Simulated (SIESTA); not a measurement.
## MnBr2: 7 runs along one coordinate

System: MnBr2 (P-3m1, 3 atoms in the cell).
Method: Kohn-Sham DFT of a periodic cell, PBEsol, PseudoDojo 0.4 standard, converted to PSML, spin-polarised (SIESTA 5.4.2).

The 7 runs differ only in the geometry, by an even scaling of the cell at fixed fractional positions. The structure derives from an entry of the Crystallography Open Database.

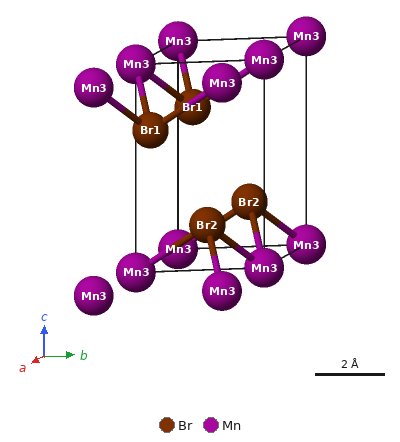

Figure 1. The structure of run 4 (ball-and-stick view of the cell of the calculation, repeated 2 × 1 × 1, seen slightly off an axis; atoms are numbered from 1 in the order of the input). An atom can appear more than once, as a periodic image.

### Input of run 4
```
SystemName                      MnBr2
SystemLabel                     MnBr2
NumberOfSpecies                 2
NumberOfAtoms                   3
%block ChemicalSpeciesLabel
  1  35 Br
  2  25 Mn
%endblock ChemicalSpeciesLabel

LatticeConstant                 1.0 Ang
%block LatticeVectors
     3.8200000000     0.0000000000     0.0000000000
    -1.9100000000     3.3082170425     0.0000000000
     0.0000000000     0.0000000000     6.1900000000
%endblock LatticeVectors
AtomicCoordinatesFormat         Fractional
%block AtomicCoordinatesAndAtomicSpecies
     0.6666666667     0.3333333333     0.7500000000  1  Br
     0.3333333333     0.6666666667     0.2500000000  1  Br
     0.0000000000     0.0000000000     0.0000000000  2  Mn
%endblock AtomicCoordinatesAndAtomicSpecies

%block kgrid.MonkhorstPack
    8   0   0  0.0
    0   8   0  0.0
    0   0   5  0.0
%endblock kgrid.MonkhorstPack
XC.Functional                   GGA
XC.Authors                      PBEsol
PAO.BasisSize                   DZP
PAO.EnergyShift                 0.003 Ry
Mesh.Cutoff                     800 Ry
Spin                            polarized
%block DM.InitSpin
    1   0.000
    2   0.000
    3   4.000
%endblock DM.InitSpin
OccupationFunction              FD
ElectronicTemperature           0.05 eV
MaxSCFIterations                200
SCF.MustConverge                false
SCF.Mixer.Method                Pulay
SCF.Mixer.Weight                0.1
SCF.Mixer.History               10
SCF.DM.Tolerance                5.0e-05
SCF.H.Tolerance                 1.0e-03 eV
WriteForces                     true
Charge.Mulliken                 end
Charge.Hirshfeld                end
Charge.Voronoi                  end
SaveRho                         true
SaveElectrostaticPotential      true
%block PAO.Basis
  Mn 5
  n=3 0 2
    2.738 0.000
  n=4 0 2
    7.595 0.000
  n=3 1 2
    3.070 0.000
  n=4 1 1
    7.595
  n=3 2 2
    5.098 0.000
%endblock PAO.Basis
```

Command:
```bash
siesta MnBr2.fdf > MnBr2.out 2>&1
```

Run 3 has the same physical settings and fractional positions; its lattice vectors (Å) are:
```
   3.794362    0.000000    0.000000
  -1.897181    3.286014    0.000000
   0.000000    0.000000    6.148455
```

### Results, with one run withheld

```csv
run,volume per atom (Å³),"free energy per atom, from the lowest run given (meV)",pressure (GPa),gap on the mesh (eV)
1,24.511,4.21,1.89,1.24
2,25.032,0.00,0.74,1.33
3,25.554,?,?,?
4,26.075,1.79,−1.20,1.50
5,26.597,7.06,−2.02,1.57
6,27.118,14.88,−2.76,1.64
7,27.640,24.95,−3.41,1.71
```

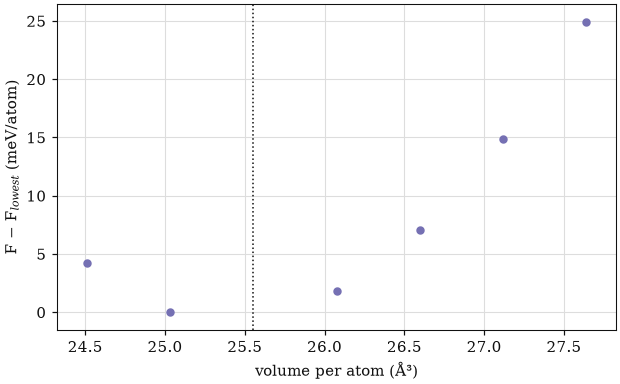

Figure 2. Free energy per atom of the runs given; the dotted line marks run 3.

Fit the runs given and predict run 3.

A cubic polynomial in V^(−2/3) (the Birch–Murnaghan form), fitted to the 6 runs given, misses them by at most 0.01 meV per atom. With x = V^(−2/3) − 0.11358 Å⁻², it reads F = 2.1659 − 2773.8 x + 6.4056e+05 x² + 1.2095e+06 x³ (meV per atom). At run 3 it gives −0.68 meV per atom, and the run itself gives −0.66. The slope of the fit gives a pressure −dF/dV of −0.29 GPa there, and the run prints −0.29 GPa. The fit has its minimum at 25.399 Å³ per atom, where V d²F/dV² gives 48.7 GPa. Cell shape and fractional positions are held, so this is the stiffness under even scaling; the relaxed bulk modulus wasn't computed and can be far lower in a crystal of layers, chains or molecules like this one. The gap on the mesh goes, without turning, from 1.24 eV in run 1 to 1.71 eV in run 7; run 3 has 1.42 eV. These are gaps of this functional on this mesh, which can miss the band edges; they aren't the measured gap.

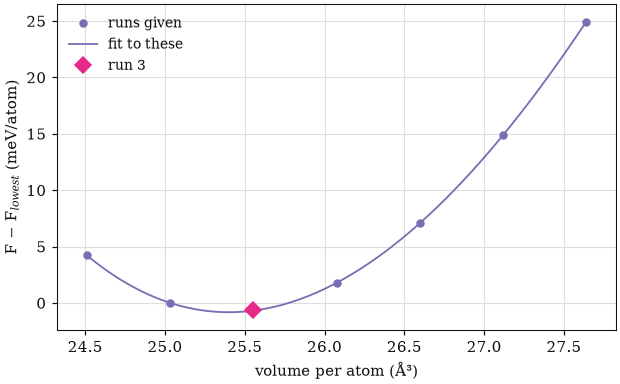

Figure 3. The fit and the withheld run.

### Some lines of the output (run 3)
```
[...]
outcell: Cell volume (Ang**3)        :     76.6609
stepf: Fermi-Dirac step function
siesta: Etot    =     -3815.223912
siesta: FreeEng =     -3815.223913
        iscf     Eharris(eV)        E_KS(eV)     FreeEng(eV)     dDmax    Ef(eV) dHmax(eV)
siesta: E_KS(eV) =            -3816.9409
siesta: E_KS - E_eggbox =     -3816.9409
siesta: Etot    =     -3816.940876
siesta: FreeEng =     -3816.940876
siesta:         Fermi =      -4.417683
siesta: Cell volume =         76.660930 Ang**3
    Orbital volume contribution        =           2.028342 eV
```

Notes: Points of doubt noted for this run: mulliken charges of long orbitals. With a small basis of atomic orbitals these values can differ much from converged plane-wave results.

Run times: 7 timed runs behind this (PBEsol single point; inputs of 3 atoms) took 38 to 47 s of wall time each (median 41 s), on one thread of Intel Xeon 6975P-C (Granite Rapids). The hosts were shared, so the times are rough.
